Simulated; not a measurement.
**Gd2Mo2C3: density, localisation and related maps**

Input file:

```
crystal:
  lattice:
    - [6.0157141723, -1.7082248922, -0.0288834058]
    - [6.0157141723, 1.7082248922, -0.0288834058]
    - [-2.3155448339, 0.0, 5.3790584553]
  atoms:
    - { symbol: Gd, position: [0.3908817163, 0.3908817163, 0.1774637505], spin: 7.54 }
    - { symbol: Gd, position: [0.6091182837, 0.6091182837, 0.8225362495], spin: 7.54 }
    - { symbol: Mo, position: [0.1590522382, 0.1590522382, 0.324073609] }
    - { symbol: Mo, position: [0.8409477618, 0.8409477618, 0.675926391] }
    - { symbol: C, position: [0.2495192313, 0.2495192313, 0.7293360333] }
    - { symbol: C, position: [0.7504807687, 0.7504807687, 0.2706639667] }
    - { symbol: C, position: [0.0, 0.0, 0.0] }
basis:
  ecutwfc: 420
  ecutrho_ratio: 4
kpoints:
  mp_grid: { grid: [10, 10, 6] }
hamiltonian:
  xc: pbe
scf:
  occupations: { method: gaussian, width: 0.05 }
output:
  forces: true
  stress: true
  eigenvalues: true
  populations: true
  write_density: true
  write_potential: true
  elf: true
  volumetric_format: npy
magnetization:
  spin_polarized: true
relax:
  f_tol: 0.01
  max_steps: 40
  cell: { stress_tol: 0.1, fix: [volume] }
```

Launched as:

```sh
dft run input.yaml --threads 4 --pin off --max-ram 8192MiB --backend cpu --events-out ev --progress --plain --runs-dir out
```

Below, planes, directions and counts refer to the conventional cell (a = 12.03 Å, b = 3.42 Å, c = 5.86 Å, α = 90.00°, β = 113.81°, γ = 90.00°).

The fields are those of the relaxed geometry.

Space group C2/m; started from the Gd2Mo2C3 prototype; changed on purpose from its base cell (volume × 1.040); computed pressure about −5 GPa in this cell; spin-polarised.

Theory: DFT PBE, scalar-relativistic, plane waves, PAW.

Core electrons are frozen (PAW), and the valence fields are smoothed inside the atomic spheres.

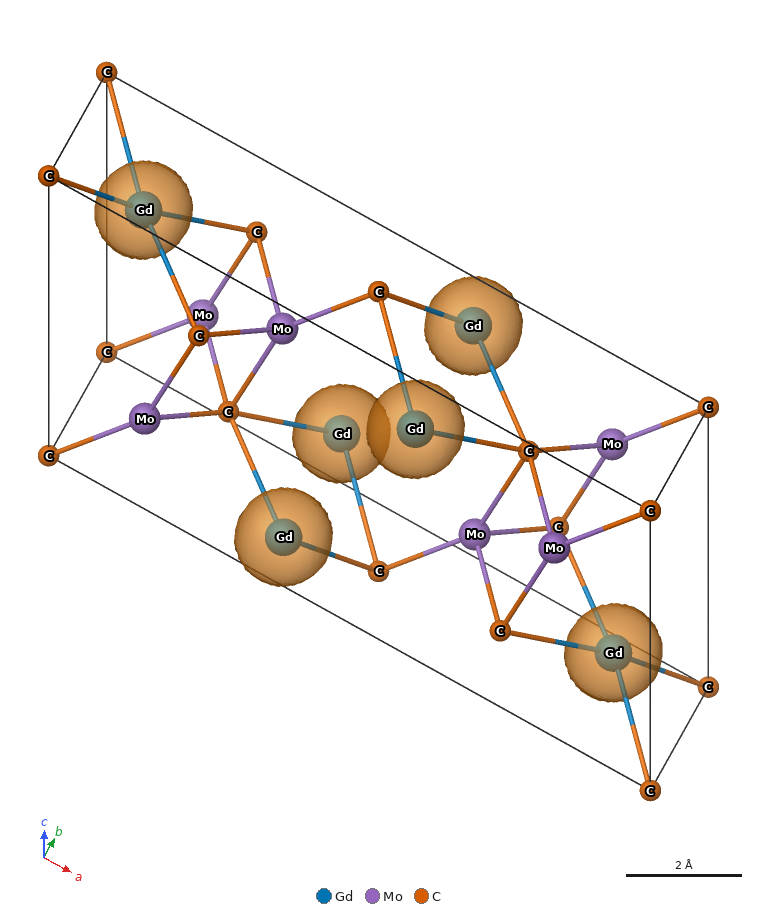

Figure 1. Isosurfaces of the spin density at +0.3 (orange) and −0.3 e/Å³ (purple), seen at an oblique angle. Sticks mark near contacts.

Describe the spin distribution.

The largest spin moments sit on Gd: +6.9 μB (×4) in one cell of 14 atoms: parallel moments (a ferromagnetic arrangement) in this solution. The cell of the calculation (7 atoms) carries 14.0 μB of net spin moment. Only one sign reaches the isovalue.

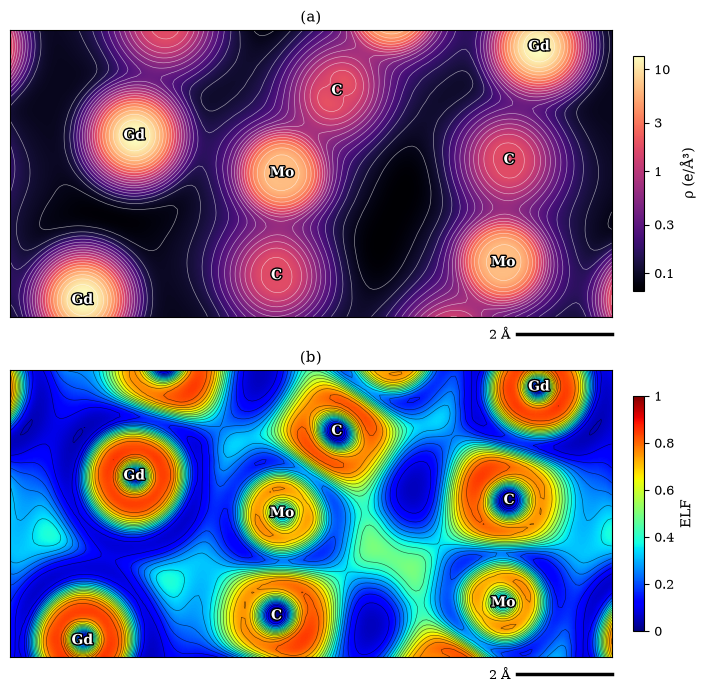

Figure 2. (a) valence electron density; (b) electron localisation function on the (010) plane of the conventional cell.

Read the bonding off the picture.

- The plane passes through Gd, Mo and C nuclei.
- Mo–C (2.08 Å): ρ at the midpoint is about 0.81 e/Å³; the ELF peaks at about 0.80 in the valence shell of C, 0.6 Å from its nucleus, and is about 0.30 at the midpoint.
- Gd–C (2.49 Å): ρ at the midpoint is about 0.37 e/Å³; the ELF peaks at about 0.80 in the valence shell of C, 0.7 Å from its nucleus, and drops to about 0.15 between the two atoms: no shared electron pair shows on this line.
- Mo–C (2.17 Å): ρ at the midpoint is about 0.66 e/Å³; the ELF peaks at about 0.80 in the valence shell of C, 0.7 Å from its nucleus, and is about 0.25 at the midpoint.
- Between the atoms the lowest density in this plane is 0.07 e/Å³.
- The features right at Gd and Mo lie inside the PAW spheres, where the map follows smoothed inner orbitals and isn't to be read closely.

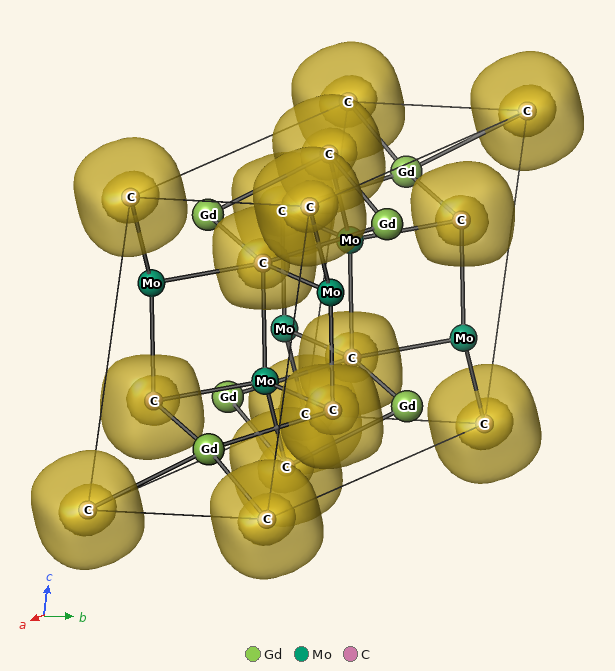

Figure 3. Isosurface of the ELF at 0.65 (yellow), seen slightly off an axis. Only the valence region is drawn (cores and ρ < 0.01 e/Å³ removed). Sticks mark near contacts.

Identify the bonds, lone pairs and shells in this picture.

The surface consists of six regions wrapped around C (the valence shell of each), counted in one cell of 14 atoms. Any copies at cell faces, edges or corners count once.

Metal or insulator at this level of theory?

It is gapless in this calculation (a metal or semimetal).

Timing: the PBE fixed-volume relaxation behind this (7 atoms in its input) took 1.7 min on 4 threads of Intel Xeon Platinum 8559C (Emerald Rapids), with a peak memory of 1.7 GiB. The host was shared, so the time is rough. The program was a development build.
